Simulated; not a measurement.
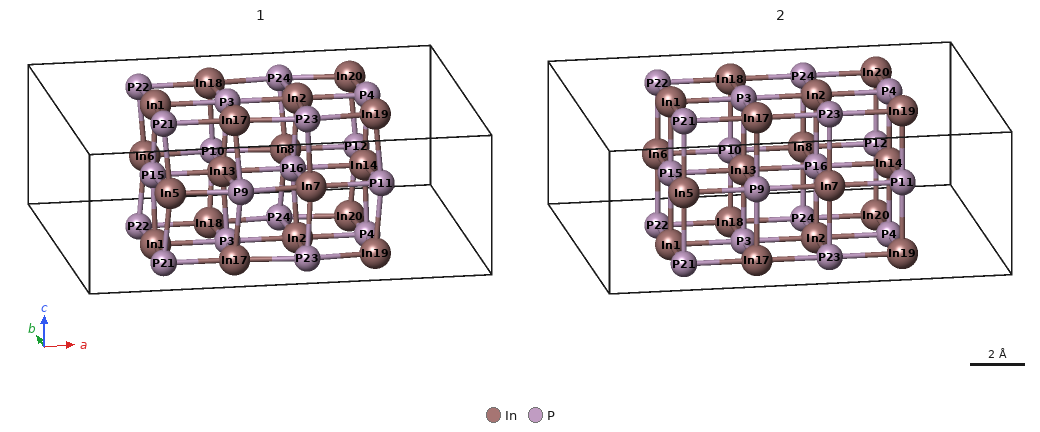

Two geometries of a wire of composition InP, drawn at one scale. One is the start of a relaxation, the other its converged end. The picture is a ball-and-stick view of the cell of the calculation, with the vacuum cut short, seen slightly off an axis.

The calculation used an electronic-structure code, DFT PBE, scalar-relativistic, plane waves, PAW. (plane-wave cutoff 420 eV; k-point mesh 1 × 1 × 10; occupations gaussian; smearing width 0.05 eV; no spin polarisation; cell relaxed at fixed a, b, alpha, beta, gamma; force threshold 0.02 eV/Å; at most 45 steps)

Which of the two is the end point?

Answer. Structure 1 is the relaxed one. Case: wire along [0 0 1], 24 atoms a period. The energy falls by 0.901 eV per cell of the calculation in 6 accepted moves (7 points after the start). Largest force component: 0.53 eV/Å at the start, 0.011 eV/Å at the end. At 1 point the geometry stayed and the basis and grid were re-selected for the new cell (energy shift of 3.2 meV per cell of the calculation at most each time). The largest moves relative to the layer's centre, 0.27 Å, are those of In5, In6, In19 and In20. By element the largest moves are In 0.27 Å, P 0.22 Å. Along the periodic axis the drawn cell goes c 5.540 → 5.409 Å (−2.4 %). Near-neighbour distances that change, for instance: In2–P23 2.770 → 2.959 Å, In19–P23 2.770 → 2.649 Å, In13–P15 2.770 → 2.656 Å, In7–P16 2.770 → 2.675 Å. Among the angles between lasting bonds that change: P24–In8–P24 180.0° → 165.4°, In18–P10–In18 180.0° → 165.4°, In6–P10–In8 180.0° → 168.2°. The run took 2.3 min on 4 threads of Intel(R) Xeon(R) Platinum 8375C CPU @ 2.90GHz (Ice Lake), with other jobs on the host, peak memory 4.3 GiB.
